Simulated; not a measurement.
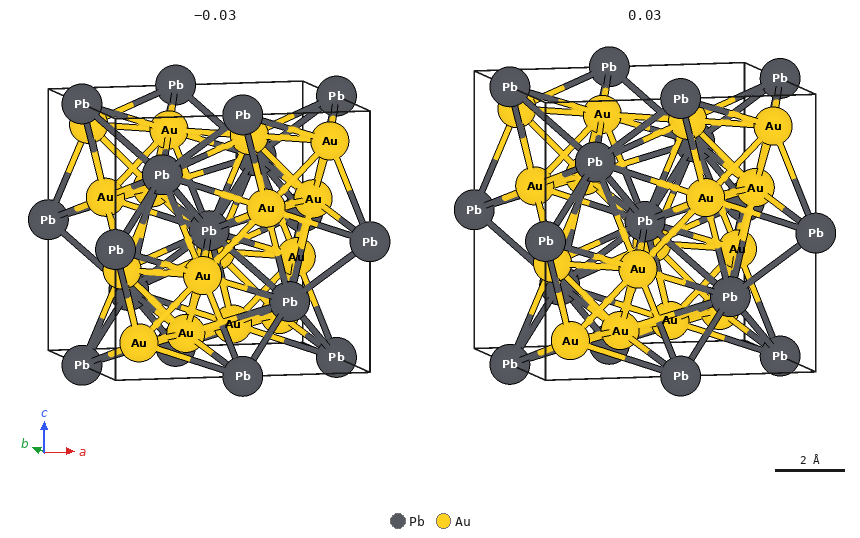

Solid PbAu₂ (set up in Fd-3m), under equal strain along all axes (cell held, atoms fixed by symmetry), with energies (extrapolated to zero smearing) counted from the relaxed crystal, which is the row at zero. The picture shows the first and the last member. A ball-and-stick model of the conventional cell (4 times the calculation's cell), seen slightly off an axis. Lengths and directions refer to the drawn axes.

Computed with an electronic-structure code: DFT PBEsol, scalar-relativistic, plane waves, PAW. (plane-wave cutoff 420 eV; k-point mesh 8 × 8 × 8; occupations gaussian; smearing width 0.01 eV; no spin polarisation)

| strain | energy (meV/atom) | a (Å) |
| --- | --- | --- |
| −0.03 | 62.38 | 7.721 |
| −0.02 | 26.36 | 7.800 |
| −0.01 | 6.29 | 7.880 |
| 0.0 | 0.00 | 7.959 |
| 0.01 | ? | ? |
| 0.02 | 23.43 | 8.119 |
| 0.03 | 50.25 | 8.198 |

**Fill in the missing row.**

A parabola through three neighbouring rows (0.0, 0.02, 0.03) gives, with Lagrange weights, (0.3333)(0.00) + (1.0000)(23.43) + (−0.3333)(50.25) = 6.68 meV/atom. The calculation gives 6.20 meV/atom (a = 8.039 Å). The estimate is 0.48 meV/atom too high. From the first member to the last: Pb–Pb 3.343 → 3.550 Å, Au–Pb 3.201 → 3.399 Å, Au–Au 2.730 → 2.899 Å.

The whole series:

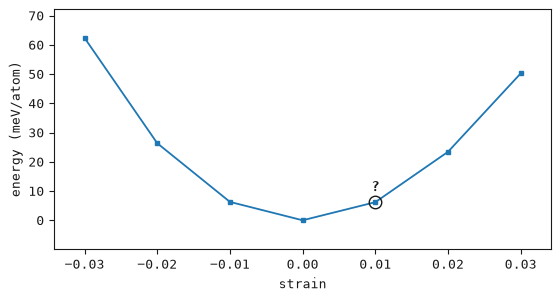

Each member starts from this one structure; whether another phase lies lower wasn't checked.

Timing: 6 of the runs behind this (PBEsol single point; inputs of 6 atoms) needed 8.6 to 11 s of wall time each (median 9.7 s), on one thread of Arm Neoverse V2. Launch command: `dft run input.yaml --threads 1 --pin off --max-ram 2560MiB --backend cpu --events-out ev --progress --plain --runs-dir out`. The hosts were shared, and the program was a development build.
